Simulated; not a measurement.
The input:

```yaml
crystal:
  lattice:
    - [-1.9375, 1.9375, 8.631995]
    - [1.9375, -1.9375, 8.631995]
    - [1.9375, 1.9375, -8.631995]
  atoms:
    - { symbol: Br, position: [0.8293, 0.8293, 0.0] }
    - { symbol: Br, position: [0.1707, 0.1707, 0.0] }
    - { symbol: Cu, position: [0.0, 0.0, 0.0] }
    - { symbol: Ca, position: [0.5903, 0.5903, 0.0] }
    - { symbol: Ca, position: [0.4097, 0.4097, 0.0] }
    - { symbol: O, position: [0.0, 0.5, 0.5] }
    - { symbol: O, position: [0.5, 0.0, 0.5] }
hamiltonian:
  xc: pbe
  pseudopotentials: { kind: paw_fr }
  dispersion: d3bj
magnetization:
  noncollinear: true
  spin_orbit: true
kpoints:
  mp_grid: { grid: [10, 10, 10] }
  band_path:
    path:
      - [[0.0, 0.0, 0.0], [0.0, 0.0, 0.5], [-0.0251901681, 0.0251901681, 0.5], [-0.2625950841, 0.2625950841, 0.2625950841], [0.0, 0.0, 0.0], [0.5, 0.5, -0.5], [0.2625950841, 0.7374049159, -0.2625950841], [0.0, 0.5, 0.0], [0.25, 0.25, 0.25], [0.5, 0.5, -0.0251901681], [0.5, 0.5, -0.5]]
      - [[0.0, 0.0, 0.5], [0.25, 0.25, 0.25]]
    npoints: 10
scf:
  occupations: { method: methfessel_paxton, width: 0.1 }
  n_extra_bands: 17
output:
  forces: true
  stress: true
  eigenvalues: true
  fatbands: false
```

System: Ca2CuO2Br2, space group I4/mmm, 7 atoms in the primitive cell.

Computed with an electronic-structure code: PBE with D3(BJ) dispersion, built-in PAW, spin-orbit coupling, no magnetisation, 10×10×10 k mesh, 420 eV cutoff, Methfessel-Paxton smearing of 0.1 eV.

What does the calculation give for the electronic structure? The path is Γ–X–Y–Σ–Γ–Z–Σ1–N–P–Y1–Z|X–P.

A metal: 2 spinor bands cross the Fermi level along this path (the two partners of a degenerate pair count as two). Bands cross the Fermi level on Γ–X, Y–Σ, N–P and Y1–Z, and not on X–Y, Σ–Γ, Γ–Z, Z–Σ1, Σ1–N, P–Y1 and X–P. At N the nearest levels lie 0.20 eV below and 3.49 eV above the Fermi level.

The run has no spin polarisation, though such a crystal can be magnetic. Semilocal functionals often make such compounds metallic where correlation or magnetic order opens a gap, which also shifts bond lengths. Bands are joined in order of energy, so crossings between the computed points show as kinks or gaps. In reduced coordinates of the cell that was run, X is (0, 0, 0.5), Y is (−0.025, 0.025, 0.5), Σ is (−0.263, 0.263, 0.263), Z is (0.5, 0.5, −0.5), Σ1 is (0.263, 0.737, −0.263), N is (0, 0.5, 0), P is (0.25, 0.25, 0.25) and Y1 is (0.5, 0.5, −0.025).

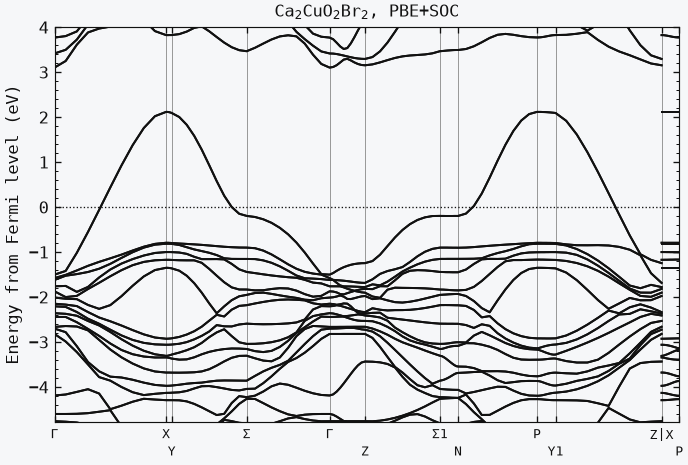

Band structure. Energies are counted from the Fermi level.

The PBE+D3(BJ) band structure with spin-orbit coupling behind this (7 atoms in its input) needed 2.7 min of wall time on 4 threads of AMD EPYC 7R43 (Zen 3), with a peak memory of 1.9 GiB. Command: `dft run input.yaml --threads 4 --pin off --max-ram 10240MiB --backend cpu --events-out ev --progress --plain --runs-dir out`. The host was shared, so the time is rough. The program was a development build.
